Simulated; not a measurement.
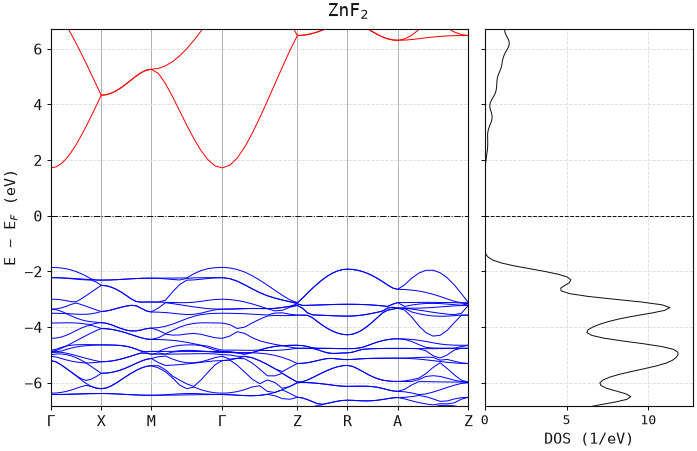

Band structure and density of states. Energies are counted from the Fermi level. The path runs straight from each named point to the next. The DOS curve is built from the levels of the k mesh with Gaussians 0.55 eV wide, which also blur the band edges; ripples of that width can come from the mesh.

Structure: rutile-type ZnF2, space group P4_2/mnm, 6 atoms in the cell; a = 4.705 Å, c = 3.134 Å (tetragonal axes).

Level of theory: PBE, all-electron LAPW, no spin polarisation, no spin-orbit coupling, 6×6×9 k mesh.

Metal, semiconductor or insulator, and what is the gap?

The bands leave a gap. The gap along this path is 3.58 eV and direct: both edges lie at Γ. At R the top valence band lies only 0.06 eV lower.

How many bands meet at the valence-band top?

The top valence level at Γ is a single band, not degenerate (spin aside).

LDA, GGA and most meta-GGA functionals understate gaps. The cell is at 6 GPa in this functional.

The PBE band structure behind this (6 atoms in its input) needed 30 s (wall time) on 4 threads of Arm Neoverse V1, with a peak memory of 0.69 GiB. The host was shared with other jobs. The program was a development build.
